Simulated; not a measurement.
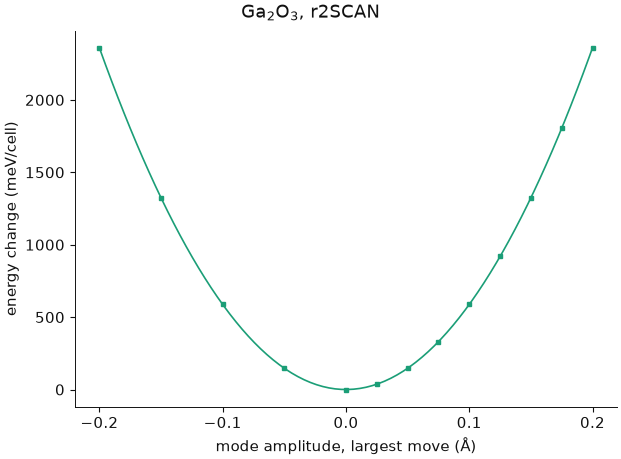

Plotted: energy change against mode amplitude for Ga₂O₃, space group R-3c (No. 167).

The given structure:
```xyz
10
Lattice="2.4923 1.4389 4.4807 -2.4923 1.4389 4.4807 0.0000 -2.8779 4.4807" Properties=species:S:1:pos:R:3 pbc="T T T"
Ga    0.0000    0.0000    4.7773
Ga    0.0000    0.0000    1.9437
Ga    0.0000    0.0000    8.6647
Ga    0.0000    0.0000   11.4983
O    -0.9788    1.4389    7.8412
O    -0.7567   -1.5672    7.8412
O     1.7356    0.1282    7.8412
O     0.9788   -1.4389    5.6008
O     0.7567    1.5672    5.6008
O    -1.7356   -0.1282    5.6008
```

Displacement pattern for amplitude 1 (x, y, z for each atom, in the order of the cell):
```
atom      x      y      z
 Ga1   0.00   0.00  -1.00
 Ga2   0.00   0.00   1.00
 Ga3   0.00   0.00  -1.00
 Ga4   0.00   0.00   1.00
  O5  -0.09   0.00   0.00
  O6   0.05  -0.08   0.00
  O7   0.05   0.08   0.00
  O8  -0.09   0.00   0.00
  O9   0.05  -0.08   0.00
 O10   0.05   0.08   0.00
```

How it was computed, with an electronic-structure code: a normal mode of the cell frozen into a crystal at growing amplitude, by plane-wave density functional theory with PAW datasets, free energies less that of the undisturbed cell; scalar-relativistic. Level: r2SCAN, no spin polarisation.

- wave cutoff: 500 eV
- k mesh: 6×6×6
- occupations: Gaussian
- smearing width: 0.05 eV
- k shift: (0, 0, 0) (mesh steps)
- start: relaxed

The points at mode amplitude −0.15, −0.05, 0.1 and 0.2 follow from computed ones by symmetry.

Does the undistorted structure sit at the bottom of the curve?

Answer. Yes: the energy rises on both sides of the starting structure, which is therefore a minimum along this path.

What does the calculation give for the harmonic force constant k (E = k x²/2 near the start)?

Answer. 117 eV/Å².

The computed values:

| mode amplitude, largest move (Å) | energy change (meV/cell) |
| --- | --- |
| −0.200 | 2359.6 |
| −0.150 | 1324.0 |
| −0.100 | 587.5 |
| −0.050 | 146.7 |
| 0.000 | 0.0 |
| 0.025 | 36.7 |
| 0.050 | 146.7 |
| 0.075 | 330.3 |
| 0.100 | 587.5 |
| 0.125 | 918.6 |
| 0.150 | 1324.0 |
| 0.175 | 1804.1 |
| 0.200 | 2359.6 |

Time and hardware: 9 of the runs behind this (r2SCAN single point; inputs of 10 atoms) took 8.3 to 16 s of wall time each (median 14 s), on 2 threads of virtual AMD Turin (Zen 5). Launch command: `dft run input.yaml --threads 2 --pin off --max-ram 5120MiB --backend cpu --events-out ev --progress --plain --runs-dir out`. The hosts were shared, and the program was a development build.
